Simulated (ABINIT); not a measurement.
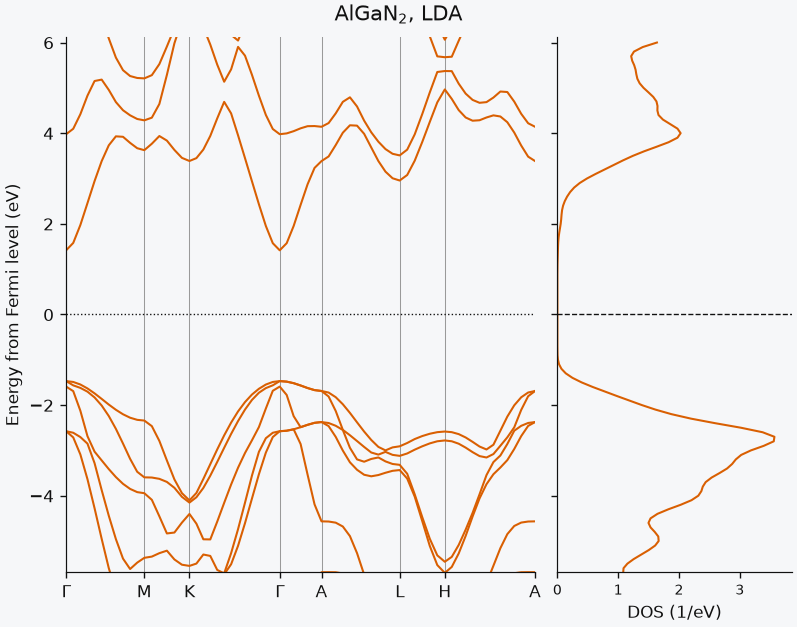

Band structure and density of states. Energies are counted from the Fermi level. The path runs straight from each named point to the next. The DOS curve is built from the levels of the k mesh with Gaussians 0.55 eV wide, which also blur the band edges; ripples of that width can come from the mesh.

Input of the run:

```
# Datasets: ground state, then fixed potential
ndtset 2

# Pseudopotentials
pp_dirpath "./"
pseudos "Ga.LDA_PW-JTH.xml, Al.LDA_PW-JTH.xml, N.LDA_PW-JTH.xml"

# Structure
acell 5.9437227819 5.9437227817 9.631733236
rprim
     1.0000000000     0.0000000000     0.0000000000
    -0.5000000000     0.8660254038     0.0000000000
     0.0000000000     0.0000000000     1.0000000000
ntypat 3
znucl 31 13 7
natom 4
typat 1 2 3 3
xred
     0.6666666667     0.3333333333     0.4971742100
     0.0000000000     0.0000000000     0.9992637700
     0.0000000000     0.0000000000     0.6281583900
     0.6666666667     0.3333333333     0.1118036400

# Plane-wave basis
ecut 26.0
pawecutdg 48.0

# Exchange and correlation
ixc 7

# Bands and occupations
occopt 3
tsmear 0.05 eV

# SCF cycle
nstep 100

# Output
iomode 3
prtwf 0
prteig 0
prtebands 0
prtden1 1
prtvha1 1
prtvclmb1 1
prtpot1 1

# Dataset 1
kptopt1 1
ngkpt1 10 10 5
nshiftk1 1
shiftk1 0.0 0.0 0.0
nband1 17
tolvrs1 1.0e-9

# Dataset 2: bands along G-M-K-G-A-L-H-A
iscf2 -2
getden2 1
nband2 23
nbdbuf2 4
tolwfr2 1.0e-11
kptopt2 -7
ndivsm2 6
prteig2 1
prtvol2 -3
kptbounds2
     0.0000000000     0.0000000000     0.0000000000
     0.5000000000     0.0000000000     0.0000000000
     0.3333333333     0.3333333333     0.0000000000
     0.0000000000     0.0000000000     0.0000000000
     0.0000000000     0.0000000000     0.5000000000
     0.5000000000     0.0000000000     0.5000000000
     0.3333333333     0.3333333333     0.5000000000
     0.0000000000     0.0000000000     0.5000000000
```

System: AlGaN2, space group P3m1, 4 atoms in the cell.

Computed with ABINIT 10.8.3 (patched build): LDA, JTH PAW LDA v2.0, no spin polarisation, no spin-orbit coupling, 10×10×5 k mesh, 707 eV cutoff, Fermi-Dirac smearing of 0.05 eV.

**Metal, semiconductor or insulator, and what is the gap?**

The material is gapped. The gap along this path is 2.89 eV and direct: both edges lie at Γ.

**What are the direct gaps at H, L and Γ?**

The direct gaps are 7.55 eV at H, 5.87 eV at L and 2.89 eV at Γ.

LDA, GGA and most meta-GGA functionals understate gaps. The cell is at −5 GPa in this functional. The cell comes from a database of computed structures, and whether it is the stable form of this composition wasn't checked.

Cost: the LDA band structure behind this (4 atoms in its input) took 98 s on one thread of Arm Neoverse V2. Command: `abinit run.abi > log 2>&1`. The host was shared with other jobs.
